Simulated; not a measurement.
Consider TlSi₃₁ (cell charge −1, with a compensating background) (cell with a defect).

```cif
data_structure
_symmetry_space_group_name_H-M 'P 1'
_symmetry_Int_Tables_number 1
_cell_length_a 9.4117
_cell_length_b 9.4117
_cell_length_c 9.4117
_cell_angle_alpha 109.471
_cell_angle_beta 109.471
_cell_angle_gamma 109.471
_cell_volume 641.77
loop_
_atom_site_label
_atom_site_type_symbol
_atom_site_fract_x
_atom_site_fract_y
_atom_site_fract_z
_atom_site_occupancy
Tl1 Tl 0.74933 0.99884 0.99909 1
Si1 Si 0.74961 0.74489 0.25038 1
Si2 Si 0.00049 0.74485 0.99933 1
Si3 Si 0.74946 0.49895 0.49925 1
Si4 Si 0.00369 0.50401 0.25352 1
Si5 Si 0.24945 0.49894 0.99922 1
Si6 Si 0.74961 0.25006 0.74522 1
Si7 Si 0.00366 0.25312 0.50440 1
Si8 Si 0.25477 0.25323 0.25356 1
Si9 Si 0.49536 0.24997 0.99931 1
Si10 Si 0.00053 0.99894 0.74526 1
Si11 Si 0.24944 0.99892 0.49923 1
Si12 Si 0.49539 0.99892 0.25037 1
Si13 Si 0.24445 0.74806 0.74840 1
Si14 Si 0.49852 0.74800 0.49416 1
Si15 Si 0.49854 0.49376 0.74840 1
Si16 Si 0.48182 0.99904 0.99943 1
Si17 Si 0.49808 0.74743 0.24574 1
Si18 Si 0.74950 0.73127 0.99935 1
Si19 Si 0.50309 0.50116 0.50155 1
Si20 Si 0.74954 0.49689 0.25071 1
Si21 Si 0.00099 0.49698 0.99944 1
Si22 Si 0.49807 0.24533 0.74782 1
Si23 Si 0.74953 0.25042 0.49724 1
Si24 Si 0.01713 0.26646 0.26686 1
Si25 Si 0.24745 0.25044 0.99936 1
Si26 Si 0.74952 0.99901 0.73153 1
Si27 Si 0.00098 0.99904 0.49736 1
Si28 Si 0.24745 0.99901 0.25072 1
Si29 Si 0.99599 0.74746 0.74786 1
Si30 Si 0.25159 0.75248 0.50142 1
Si31 Si 0.25159 0.50106 0.75276 1
```

Method: DFT PBEsol, scalar-relativistic, plane waves, PAW.

What can the converged valence pseudo-density and electron localisation function tell about the bonding?

Si–Si (2.33 Å): the density is about 0.58 e/Å³ at the midpoint; the ELF peaks at about 0.95 between the atoms; localised, covalent bonding.
Tl–Si (2.52 Å): ρ is about 0.51 e/Å³ halfway; the ELF peaks at about 0.90 in the valence shell of Si, 0.9 Å from its nucleus, and is about 0.50 at the midpoint.

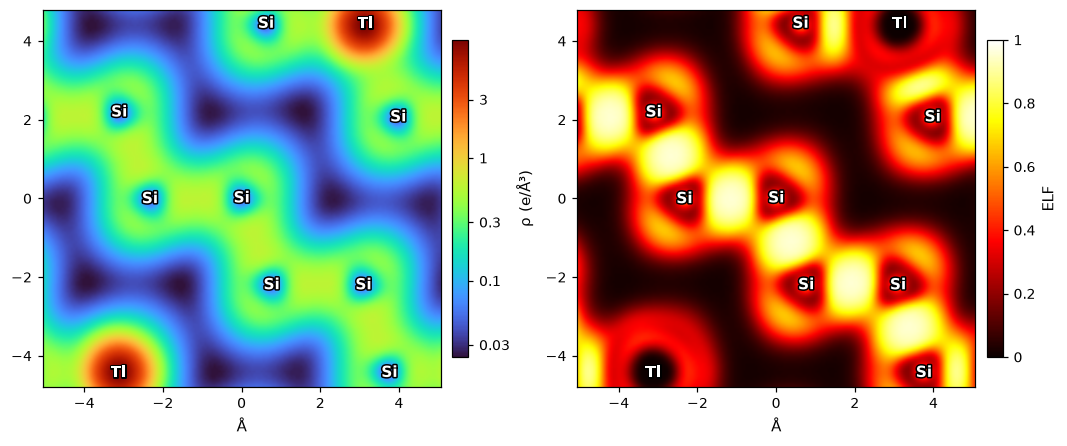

Computed valence pseudo-density and electron localisation function on the (010) plane of the calculation cell, in this order. 

In a PAW calculation such maps are meaningful between the atoms, not at the nuclei.

Run time: the PBEsol relaxation behind this (32 atoms in its input) took 2.6 min on 4 threads of Intel Xeon at 2.7 GHz, with a peak memory of 1.9 GiB. Command: `dft run input.yaml --threads 4 --pin off --max-ram 8192MiB --backend cpu --events-out ev --progress --plain --runs-dir out`. The host was shared, and the program was a development build.
